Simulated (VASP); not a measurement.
Input file:

```
SYSTEM = NbH2
PREC = Accurate
ENCUT = 520
EDIFF = 1E-6
ISMEAR = 0
SIGMA = 0.1
LREAL = .False.
LASPH = .True.
NELM = 100
ALGO = Fast
ISIF = 2
LWAVE = .False.
LCHARG = .True.
LELF = .True.
LVHAR = .True.
NBANDS = 14
```

Command:

```sh
cat potpaw_LDA.64/Nb_sv/POTCAR potpaw_LDA.64/H/POTCAR > POTCAR
mpirun -np 1 vasp_std > vasp.out
```

Below, planes, directions and counts refer to the conventional cell (a = 4.50 Å, b = 4.50 Å, c = 4.50 Å, α = 90.00°, β = 90.00°, γ = 90.00°).

Space group Fm-3m.

Method: Kohn-Sham DFT of a periodic cell, LDA, VASP PAW LDA potentials, recommended (VASP 6.6.1).

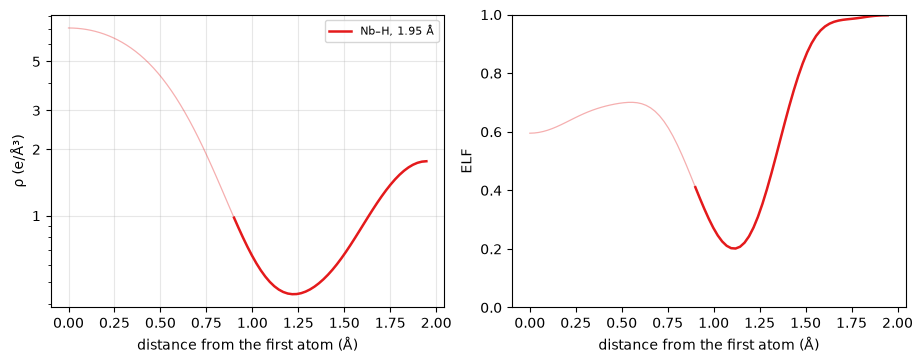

NbH$_{2}$. Valence pseudo-density and electron localisation function along straight lines between neighbouring atoms. Thin, pale parts lie inside the atomic spheres.

Core electrons are frozen (PAW), and the valence fields are smoothed inside the atomic spheres.

> What can be read from the curves?

Nb–H (1.95 Å): ρ is about 0.72 e/Å³ halfway; the ELF climbs to about 1 towards the hydrogen.

The LDA single point behind this (3 atoms in its input) needed 25 s of wall time on one MPI rank of Intel Xeon 6975P-C (Granite Rapids). The host was shared with other jobs.
